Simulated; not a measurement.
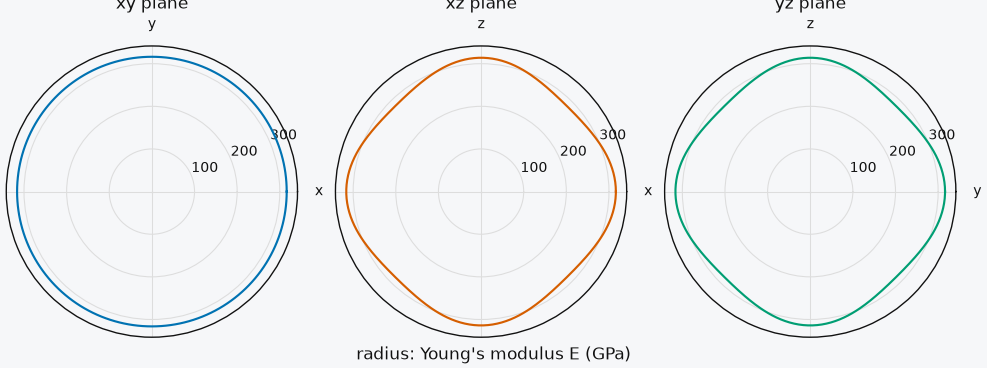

The picture above shows the Young's modulus as a function of direction in the xy, xz and yz planes.

Calculation: elastic stress-strain coefficients at zero temperature from small strains of the given cell, Voigt order xx yy zz yz xz xy, Cartesian axes of the cell vectors; plane waves with PAW datasets, Γ-centred k mesh. Level: PBE, no spin polarisation.

**For which of these solids was it computed?**
A. C, Fd-3m (No. 227), 5.7 Å³/atom, ions relaxed
B. ZnSe, F-43m (No. 216), 23.5 Å³/atom, ions relaxed
C. CdS, F-43m (No. 216), 26.0 Å³/atom, ions relaxed
D. AlN, P6_3mc (No. 186), 10.6 Å³/atom, ions relaxed

D, AlN: E along x, y, z: 316, 316, 314 GPa. The others give: C, E along x, y, z: 1030, 1030, 1030 GPa; ZnSe, E along x, y, z: 47.2, 47.2, 47.2 GPa; CdS, E along x, y, z: 27.8, 27.8, 27.8 GPa.

Timing: 4 timed runs behind this (PBE elastic-constant; inputs of 2 to 4 atoms) took 9.8 s to 3.4 min of wall time each, on one thread of Arm Neoverse V2. The hosts were shared, and the program was a development build.
